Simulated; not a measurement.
System: Ba₂HN, space group R-3m (No. 166), 4 atoms in the cell, biaxial (xy) strain +2.7%.

```cif
data_structure
_symmetry_space_group_name_H-M 'P 1'
_symmetry_Int_Tables_number 1
_cell_length_a 7.3041
_cell_length_b 7.3041
_cell_length_c 7.3041
_cell_angle_alpha 32.739
_cell_angle_beta 32.739
_cell_angle_gamma 32.739
_cell_volume 101.38
loop_
_atom_site_label
_atom_site_type_symbol
_atom_site_fract_x
_atom_site_fract_y
_atom_site_fract_z
_atom_site_occupancy
Ba1 Ba 0.23816 0.23816 0.23816 1
Ba2 Ba 0.76184 0.76184 0.76184 1
H1 H 0.00000 0.00000 0.00000 1
N1 N 0.50000 0.50000 0.50000 1
```

Level of theory: DFT, HSE06, plane waves, PAW, no spin polarisation, 6×6×6 k mesh, 420 eV cutoff.

What will the density of states look like?

There is a gap; over the k points computed it is 2.07 eV (indirect; the smallest direct gap is 2.23 eV). The upper group of valence states starts about 1.5 eV under the valence-band top, with a gap beneath it; it holds about 6 electrons a cell. Within the window shown, the tallest peak of the filled states lies 0.4 eV under the valence-band top, at about 7.2 states per eV and cell.

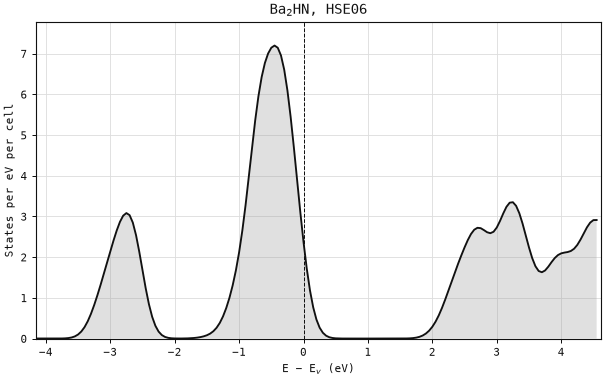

Density of states. Energies are counted from the top of the valence band. The curve is built from the levels of the k mesh with Gaussians 0.4 eV wide, which also blur the band edges.

Timing: the HSE06 single point behind this (4 atoms in its input) needed 2.7 min of wall time on 4 threads of Arm Neoverse V2. Command: `dft run input.yaml --threads 4 --pin off --max-ram 4608MiB --backend cpu --events-out ev --progress --plain --runs-dir out`. The host was shared, and the program was a development build.
